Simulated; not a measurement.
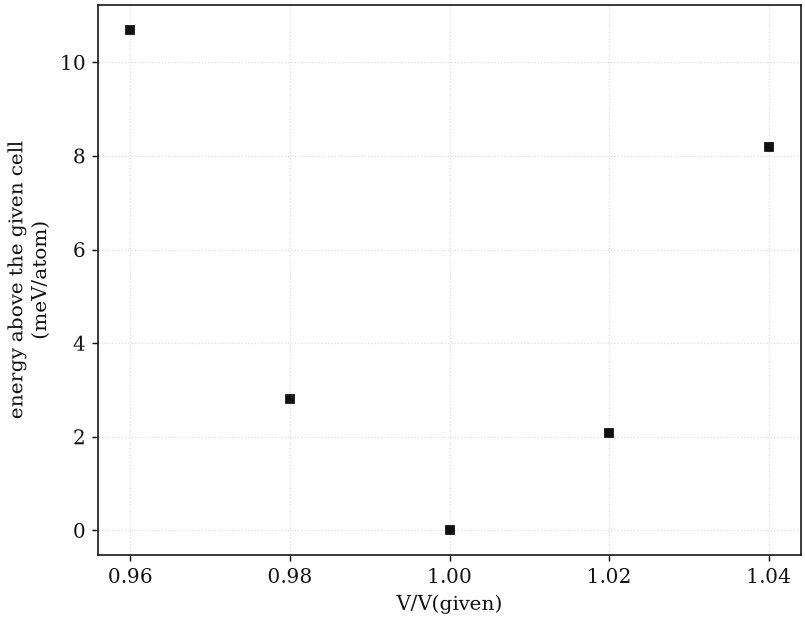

The figure shows the energy above the given cell against V/V(given) for Te₂Pt, space group P-3m1 (No. 164).

Cell as given: a = 4.034 Å, b = 4.034 Å, c = 4.980 Å, α = 90.00°, β = 90.00°, γ = 120.00°; 3 atoms.

How it was computed, with an electronic-structure code: plane-wave density functional theory, PAW datasets, Gaussian smearing 0.05 eV: equation of state, the given zero-pressure cell scaled in volume with shape and atoms relaxed. Level: revPBE with D3(BJ), no spin polarisation. The state reached is without moments.

```tsv
setting	value
exact exchange fraction	0
fraction rule	fixed
exchange screening	0 1/Å
wave cutoff	420 eV
k mesh	8×8×6
```

V(given) is 23.39 Å³/atom.

Question: Where does the curve of the energy above the given cell have its lowest point?

Answer: The lowest computed point is at V/V(given) 1.00 (0.00 meV/atom).

Question: What does the calculation give for the bulk modulus?

Answer: 79.7 GPa.

Question: What does the calculation give for the bulk modulus pressure slope?

Answer: 4.37.

Question: What does the calculation give for the gap on the k mesh?

Answer: 0 eV.

Caveats: no spin-orbit coupling, which matters for these elements.

Time and hardware: 5 of the runs behind this (inputs of 3 atoms) took 5.4 to 6.7 s of wall time each (median 5.7 s), on 4 threads of Arm Neoverse V2. Launch command: `dft run input.yaml --threads 4 --pin off --max-ram 8192MiB --backend cpu --events-out ev --progress --plain --runs-dir out`. The hosts were shared, and the program was a development build.
